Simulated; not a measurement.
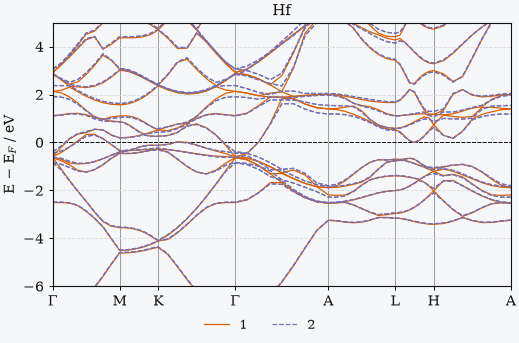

Band structures of Hf, space group P6/mmm (No. 191), 3 atoms in the cell (a = 4.962 Å, c = 3.086 Å (hexagonal axes)), by two methods on the same cell. Each is counted from its own Fermi level.

> Which curve is which? The methods: PBEsol, PBEsol+SOC.

1 is PBEsol; 2 is PBEsol+SOC. PBEsol gives a metal and PBEsol+SOC gives a metal. Spin-orbit coupling splits levels that are degenerate without it.

Settings. PBEsol: all-electron LAPW, no spin polarisation, no spin-orbit coupling, 4×4×7 k mesh, Fermi-Dirac smearing of 0.05 eV. PBEsol+SOC: all-electron LAPW, relativistic spinors, spin-orbit coupling, no magnetisation, 4×4×7 k mesh, Fermi-Dirac smearing of 0.05 eV.

The k mesh is coarse, so the values aren't converged. This isn't the form of Hf at room conditions, which is hcp.

Wall time of the runs with 3 atoms in the input: PBEsol band structure, 19 s; PBEsol band structure with spin-orbit coupling, 3 min. They ran on 2 threads of Arm Neoverse V2. Each time covers all that its run computed. The hosts were shared with other jobs. The program was a development build.
